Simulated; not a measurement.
```
CELL_PARAMETERS angstrom
3.77161 0.00000 0.00000
0.00000 3.77161 0.00000
0.00000 0.00000 28.03088
ATOMIC_POSITIONS crystal
As 0.50000 0.50000 0.26756
Fe 0.50000 0.00000 0.31720
Fe 0.00000 0.50000 0.31720
As 0.00000 0.00000 0.36685
Cs 0.50000 0.50000 0.45562
As 0.00000 0.00000 0.54438
Fe 0.00000 0.50000 0.59403
Fe 0.50000 0.00000 0.59403
As 0.50000 0.50000 0.64367
Cs 0.00000 0.00000 0.73244
```

Not relaxed (largest force component 0.5 eV/Å); spin-polarised.

Level of theory: DFT PBE, scalar-relativistic, plane waves, PAW.

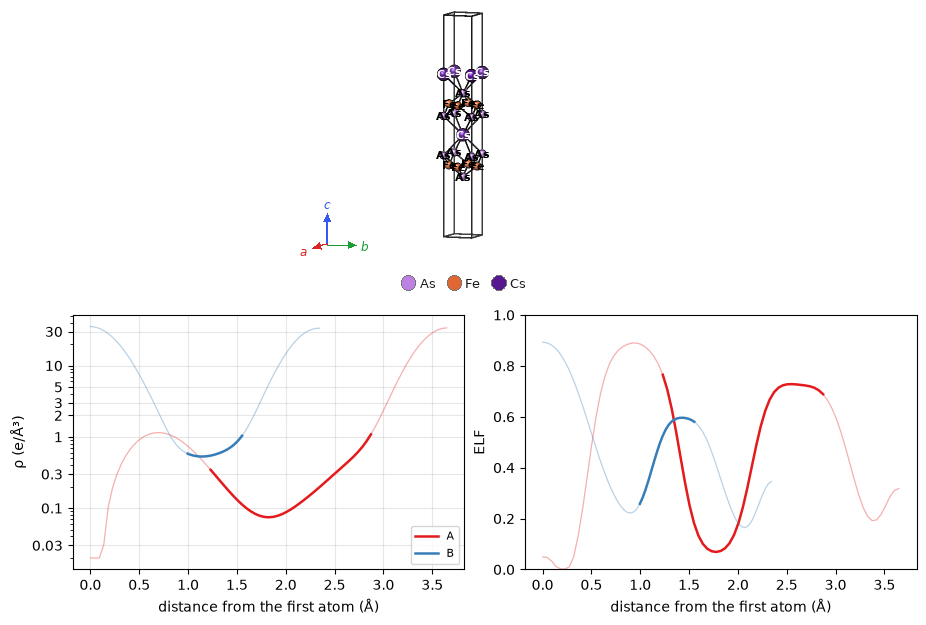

CsFe₂As₂ (slab). Valence pseudo-density and electron localisation function along straight lines between neighbouring atoms. Thin, pale parts lie inside the atomic spheres. The structure is drawn too.

In a PAW calculation such maps are meaningful between the atoms, not at the nuclei.

### Which curve belongs to which contact (Cs–As and Fe–As)? The first atom named is at distance zero.

Curve A: Cs–As (3.65 Å): ρ is about 0.07 e/Å³ halfway; the ELF is about 0.05 at the midpoint (no localised pair shows between them). Curve B: Fe–As (2.34 Å): the density is about 0.53 e/Å³ at the midpoint; the ELF is about 0.45 at the midpoint.

The PBE single point behind this (10 atoms in its input) took 60 s of wall time on 2 threads of Intel Xeon 6975P-C (Granite Rapids), with a peak memory of 1.3 GiB. The command was `dft run input.yaml --threads 2 --pin off --max-ram 5120MiB --backend cpu --events-out ev --progress --plain --runs-dir out`. The host was shared with other jobs. The program was a development build.
